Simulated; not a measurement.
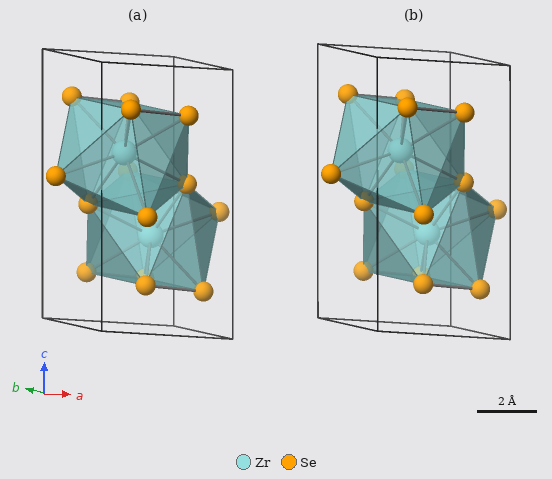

The structure of crystalline ZrSe₃ (built on the measured structure type) before (left) and after (right) a relaxation, at one scale.

Style: polyhedral. Shown: the cell of the calculation, from a free direction.

All numbers below come from an electronic-structure code, DFT, r2SCAN+rVV10, plane waves, PAW.

The input:
```yaml
crystal:
  lattice:
    - [5.3873214212, 0.0, 0.0046095283]
    - [0.0, 3.7277324788, 0.0]
    - [-1.2160867248, 0.0, 9.2356627095]
  atoms:
    - { symbol: Zr, position: [0.2854267172, 0.25, 0.6596493514] }
    - { symbol: Zr, position: [0.7145732828, 0.75, 0.3403506486] }
    - { symbol: Se, position: [0.7634441131, 0.25, 0.5570639379] }
    - { symbol: Se, position: [0.2365558869, 0.75, 0.4429360621] }
    - { symbol: Se, position: [0.4491443891, 0.25, 0.1708931757] }
    - { symbol: Se, position: [0.5508556109, 0.75, 0.8291068243] }
    - { symbol: Se, position: [0.8893225346, 0.25, 0.1615001925] }
    - { symbol: Se, position: [0.1106774654, 0.75, 0.8384998075] }
kpoints:
  mp_grid: { grid: [4, 6, 4] }
hamiltonian:
  xc: r2scan
  dispersion: rvv10
scf:
  occupations: { method: fermi_dirac, width: 0.02 }
relax:
  f_tol: 0.005
  cell: {}
```

Launched with:
```bash
dft run input.yaml --threads 2 --pin off --max-ram 18432MiB --backend cpu --events-out ev --progress --plain --runs-dir out
```

> What changed between the two?

The largest moves relative to the cell, 0.067 Å, are those of Se7 and Se8. Se8 goes along [2 0 −3]. By element the largest moves are Se 0.067 Å, Zr 0.032 Å. The drawn cell changes as follows: a 5.387 → 5.457 Å (+1.3 %), b 3.728 → 3.764 Å (+1.0 %), c 9.315 → 9.480 Å (+1.8 %), β 97.5° → 97.6°; the volume changes by +4.0 %. Some distances before and after: Se5–Se7 2.384 → 2.346 Å, Zr1–Se3 2.850 → 2.886 Å, Zr1–Se6 2.725 → 2.744 Å, Zr1–Se8 2.746 → 2.757 Å. The space group stays P2_1/m (No. 11). After 4 accepted moves (7 points after the start) the energy has fallen by 6.7 meV per atom. The largest force component goes from 0.37 to 0.0011 eV/Å. The pressure goes from 1.22 to 0.00 GPa. The line search rejected the trial steps at points 1, 3 of the run, counted from 0. At 1 point the geometry stayed and the basis and grid were re-selected for the new cell (energy shift of 0.2 meV per atom at most each time). Cost: 3.6 min on 2 threads of AMD EPYC 7R13 Processor (Zen 3), with other jobs on the host, peak memory 1.5 GiB.
